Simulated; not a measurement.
# ZrO$_{2}$: what the fields show

```xyz
6
Lattice="0.0000 3.5844 0.0000 0.0000 0.0000 5.1788 3.5844 0.0000 0.0000" Properties=species:S:1:pos:R:3 pbc="T T T"
Zr    0.0425    0.0000    3.8841
Zr    1.8347    1.7922    1.2947
O     3.3357    1.7922    4.9262
O     0.0067    1.7922    2.3368
O     1.5434    0.0000    0.2526
O     1.7989    0.0000    2.8420
```

Space group Pmn2₁; a point of a scan over the structure, not its minimum; not relaxed (largest force 0.6 eV/Å); PAW files of the earlier set (soft_1).

All numbers below come from an electronic-structure code, DFT PBEsol, scalar-relativistic, plane waves, PAW.

The density is the valence pseudo-density of a PAW calculation; it isn't the true density close to the nuclei.

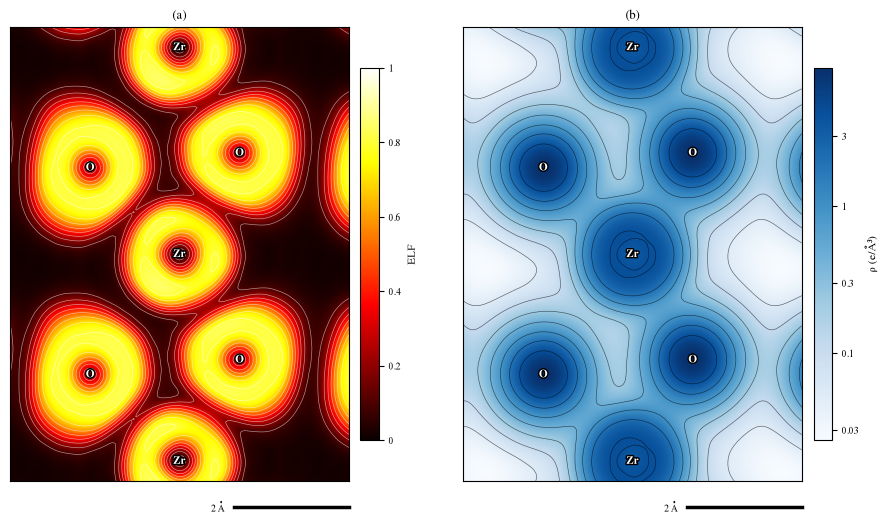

Figure 1. (a) ELF; (b) valence pseudo-density on the (100) plane of the conventional cell.

Question: Read the bonding off the picture.

Answer:
- The plane passes through Zr and O nuclei.
- Zr–O (2.04 Å): the density is about 0.79 e/Å³ at the midpoint; the ELF peaks at about 0.80 in the valence shell of O, 0.6 Å from its nucleus, and drops to about 0.25 between the two atoms; no localised pair shows between them.
- Zr–O (2.10 Å): ρ at the midpoint is about 0.68 e/Å³; the ELF peaks at about 0.85 in the valence shell of O, 0.6 Å from its nucleus, and drops to about 0.20 between the two atoms: no shared electron pair shows on this line.
- Zr–O (2.16 Å): ρ at the midpoint is about 0.59 e/Å³; the ELF peaks at about 0.85 in the valence shell of O, 0.6 Å from its nucleus, and drops to about 0.20 between the two atoms: no localised pair shows between them.
- Between the atoms the lowest density in this plane is 0.03 e/Å³.
- The features right at Zr lie inside the PAW spheres, where the map follows smoothed inner orbitals and isn't to be read closely.

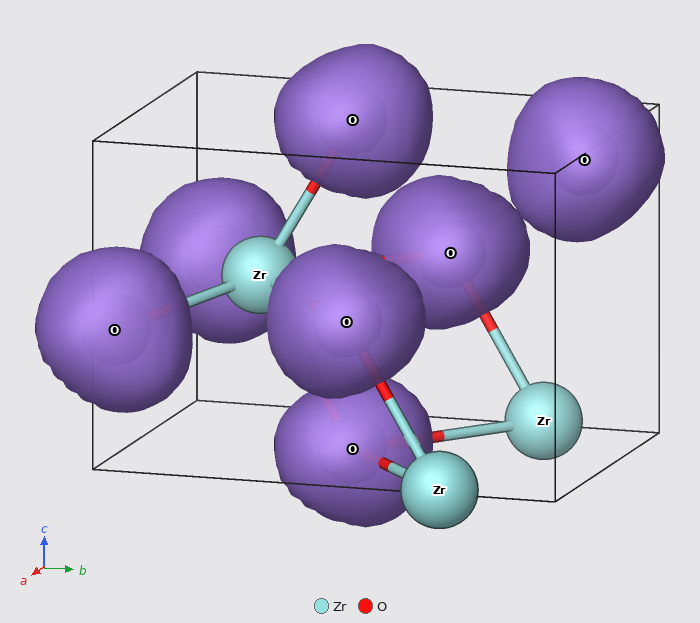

Figure 2. Isosurface of the electron localisation function at 0.7 (purple), seen slightly off an axis. Core shells and regions of very low density are left out. Sticks mark near contacts.

Question: What do the ELF domains correspond to?

Answer: The surface consists of four regions wrapped around O (the valence shell of each), counted in one cell of 6 atoms. Any copies at cell faces, edges or corners count once.


 Zr–O (2.09 Å): the ELF peaks at about 0.85 in the valence shell of O, 0.6 Å from its nucleus, and drops to about 0.25 between the two atoms: no localised pair shows between them.

Question: Does the calculation make it a metal, or give it a gap?

Answer: It is gapped, with a Kohn–Sham gap of 3.9 eV on the k-point mesh, an upper bound to the gap of this method.

Run time: the PBEsol single point behind this (6 atoms in its input) needed 12 s (wall time) on 2 threads of Arm Neoverse V1, with a peak memory of 0.4 GiB. The command was `dft run input.yaml --threads 2 --pin off --max-ram 4096MiB --backend cpu --events-out ev --progress --plain --runs-dir out`. The host was shared, and the program was a development build.
